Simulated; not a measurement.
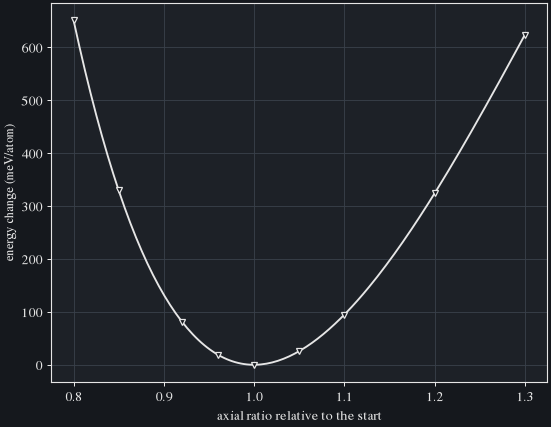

The plot gives the computed energy change against relative axial ratio.

Calculation: deformation of a crystal at fixed volume, lengths along the axis scaled against those across it, fractional coordinates fixed, by plane-wave density functional theory with PAW datasets, free energies less that of the undisturbed cell, pressure positive in compression; scalar-relativistic. Level: LDA, no spin polarisation.

Q: For which of these solids was it computed?
A. Al₂O₃, P-3m1 (No. 164), 11.9 Å³/atom, path axial
B. Si, I4/mmm (No. 139), 21.3 Å³/atom, path tetragonal
C. SnO₂, R-3m (No. 166), 14.5 Å³/atom, path axial

A: A, Al₂O₃: energy change from 0 meV/atom to 651 meV/atom. The others give: Si, energy change from 0 meV/atom to 460 meV/atom; SnO₂, energy change from 0 meV/atom to 231 meV/atom.

For Al₂O₃, limits of the calculation: gap closes along the scan on a mesh chosen for the insulator; reference crystal is not relaxed; the atomic fractions, and in a volume scan the shape, are frozen while scaling, which makes layered, chain and framework solids too stiff.

For Si, limits of the calculation: narrow smearing for a metal; reference crystal is not relaxed; the atomic fractions, and in a volume scan the shape, are frozen while scaling, which makes layered, chain and framework solids too stiff.

For SnO₂, limits of the calculation: reference crystal is not relaxed; the atomic fractions, and in a volume scan the shape, are frozen while scaling, which makes layered, chain and framework solids too stiff.

Time and hardware: 27 of the runs behind this (LDA single point; inputs of 3 to 5 atoms) took 4.4 to 30 s of wall time each (median 16 s), on one thread of Intel Xeon at 2.5 GHz (Skylake/Cascade Lake). Launch command: `dft run input.yaml --threads 1 --pin off --max-ram 2560MiB --backend cpu --events-out ev --progress --plain --runs-dir out`. The hosts were shared with other jobs. The program was a development build.
